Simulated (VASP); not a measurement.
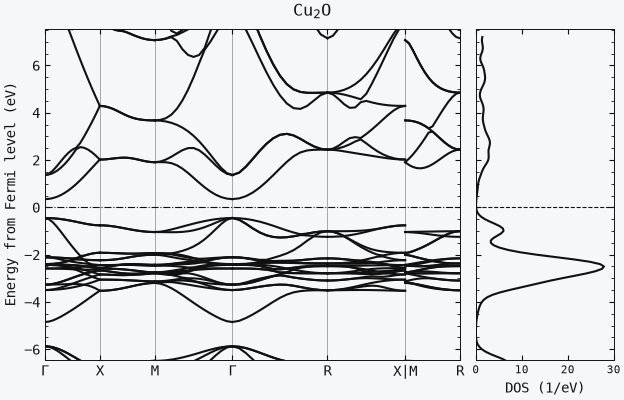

Band structure and density of states. Energies are counted from the Fermi level. The DOS curve is built from the levels of the k mesh with Gaussians 0.55 eV wide, which also blur the band edges; ripples of that width can come from the mesh.

**Which Bravais lattice do the labels of the path belong to?**

A simple cubic lattice: the path Γ–X–M–Γ–R–X|M–R runs through the special points of its Brillouin zone.

Calculation on Cu₂O, space group Pn-3m (No. 224), 6 atoms in the cell; cubic a = 4.260 Å.

Level of theory: TB-mBJ, VASP PAW PBE potentials, release 64 (Cu, O), no spin polarisation, no spin-orbit coupling, 6×6×6 k mesh, 520 eV cutoff, Fermi-Dirac smearing of 0.05 eV; code VASP 6.6.1.

**What does the band structure say about the gap?**

The material is gapped. The gap along this path is 0.80 eV and direct: both edges lie at Γ.

The PAW data sets were made with another functional. This is a model potential built to give gaps, with no total energy.

Time and hardware: the TB-mBJ band structure behind this (6 atoms in its input) took 2.2 min (wall time) on one MPI rank of Intel Xeon 6975P-C (Granite Rapids). Command: `mpirun -np 1 vasp_std > vasp.out`. The host was shared with other jobs, which can slow a run.
